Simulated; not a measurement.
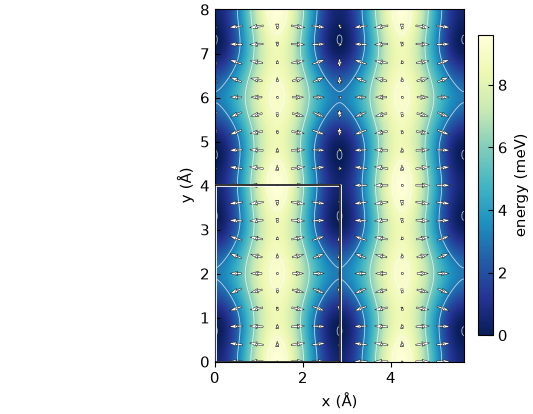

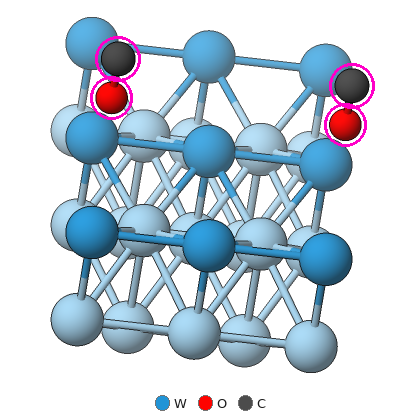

Energy landscape of CO on a W(110) slab cut from the Fm-3m phase, its upper half relaxed before the scan (16 atoms of substrate and one adsorbate in a 2 × 2 cell). CO (O end down) is moved over the surface cell at a fixed height above a rigid substrate; the origin of the map has the adsorbate above W13; the height is held at 3.40 Å. Places are given modulo a cell vector. The map is drawn in real space over the plane of the surface. The grid has 6 × 10 points; 24 points were computed and 36 follow by symmetry. Places are given in fractions of the 1 × 1 surface cell. Energies: meV, counted from the lowest grid point. At a fixed height the lowest place need not be the adsorption site. The runs have no spin polarisation; a magnetic state may lie lower. Computed with DFT PBE+D3(BJ), scalar-relativistic, plane waves, PAW. Settings: cutoff 420 eV, k-mesh 5×4×1, gaussian smearing 0.1 eV, no spin polarisation.

In the figure: a smooth colour map with a few white contour lines, dots at the grid points, arrows along the force (downhill), their lengths compressed, the outline of one cell of the 2 × 2 shown. Between grid points the surface is interpolated. The second picture is the structure at the lowest point; rings mark the moved atoms.

Q: Summarise what can be read from the map.

A: The lowest grid point is at (0/6, 2/10) of the cell vectors; the map holds 2 wells of about this depth. It is the only kind of minimum in the scanned range. The highest grid point, a bridge site between two W atoms, (3/6, 0/10) of the cell vectors, lies 9.6 meV above the lowest. On the interpolated surface the easiest way out of the lowest well to a well of about the same depth near (0/6, 8/10) of the cell vectors passes a barrier of about 0.5 meV, counted from the interpolated bottom of the well.

Each point was launched as `dft run input.yaml --threads 4 --pin off --max-ram 12288MiB --backend cpu --events-out ev --progress --plain --runs-dir out`. The whole map (24 points run) took 14 min on 4 threads of Intel(R) Xeon(R) 6975P-C (Granite Rapids), on a shared host.

PAW datasets: the set soft_1.
